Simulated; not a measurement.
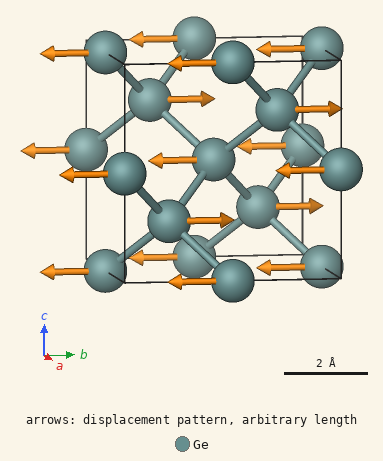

The lowest optical mode of a crystal of Ge relaxed at 18 GPa, space group Fd-3m (No. 227), at the zone centre. The orange arrows are the displacements of the atoms (eigenvector over the root of the mass), of arbitrary overall length and sign. A ball-and-stick model of the conventional cell (4 times the calculation's cell), seen slightly off an axis. Lengths and directions refer to the drawn axes.

The calculation used DFT PBEsol, scalar-relativistic, plane waves, PAW. (plane-wave cutoff 420 eV; k-point mesh 12 × 12 × 12; occupations gaussian; smearing width 0.01 eV; target pressure 18 GPa; no spin polarisation)

Frequencies are those without the non-analytic (LO–TO) term.

**Is this crystal at a minimum with respect to the drawn distortion?**

Yes: this softest mode has a real frequency, and so have all others here. That speaks for this wave vector alone: the rest of the zone isn't judged here. This is the T₂g mode (triply degenerate; one member of the set is drawn) at 43.0 meV, the only optical level, Raman-active by symmetry. All motion is along b; atoms of one kind move against one another, with no net shift of their sublattice.

Cost: a run of the PBEsol phonon calculation behind this took 12 s on one thread of Intel Xeon 6975P-C (Granite Rapids), with a peak memory of 0.7 GiB. Command: `dft run input.yaml --threads 1 --pin off --max-ram 3072MiB --backend cpu --events-out ev --progress --plain --runs-dir out`. The host was shared, so the time is rough. The program was a development build.
